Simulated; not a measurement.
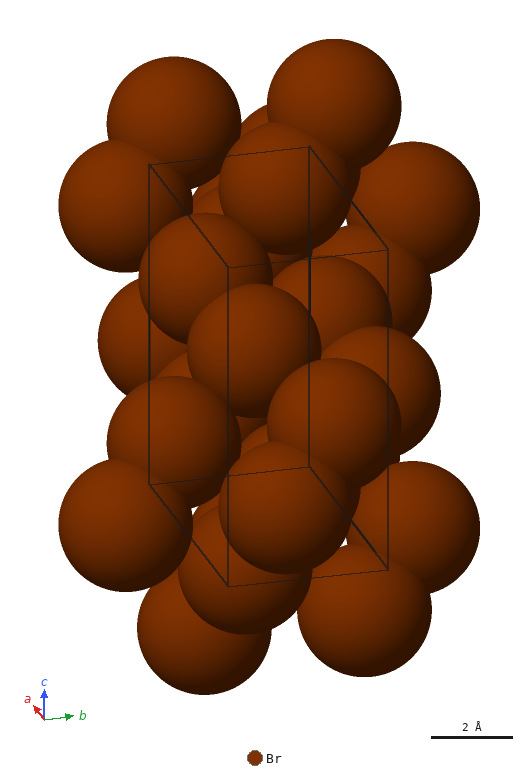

An orthographic space-filling view of the structure, from a general direction. One conventional unit cell is framed, with atoms on its boundary repeated. Finite groups of bonded atoms are drawn whole.

Br, space group Cmce (No. 64), a = 6.99 Å, b = 4.14 Å, c = 8.58 Å, α = 90.00°, β = 90.00°, γ = 90.00°.

Electronic-structure method: unnamed code, DFT PBE+D3(BJ), scalar-relativistic, plane waves, PAW. Parameters: an energy cutoff of 420 eV, k-points about 0.22 Å⁻¹ apart, Gaussian smearing of 0.02 eV, no spin polarisation.

> What is the electronic character?

A semiconductor at this level, with a gap of 1.30 eV.

> Which way would the volume go on relaxing?

The computed pressure is 0.0 GPa, close to zero.

Origin of the cell: a structure as deposited in the Crystallography Open Database, with elements exchanged, so it need not be a known form of the compound. Earlier steps of the study may have refined or changed the cell and positions. It went into a calculation with the program.

The run behind this (4 atoms in its input, 3 SCF iterations) took 24 s on one thread of Intel Xeon Platinum 8259CL (Skylake/Cascade Lake), with a peak memory of 0.44 GiB. The host was shared with other jobs. The program was a development build.
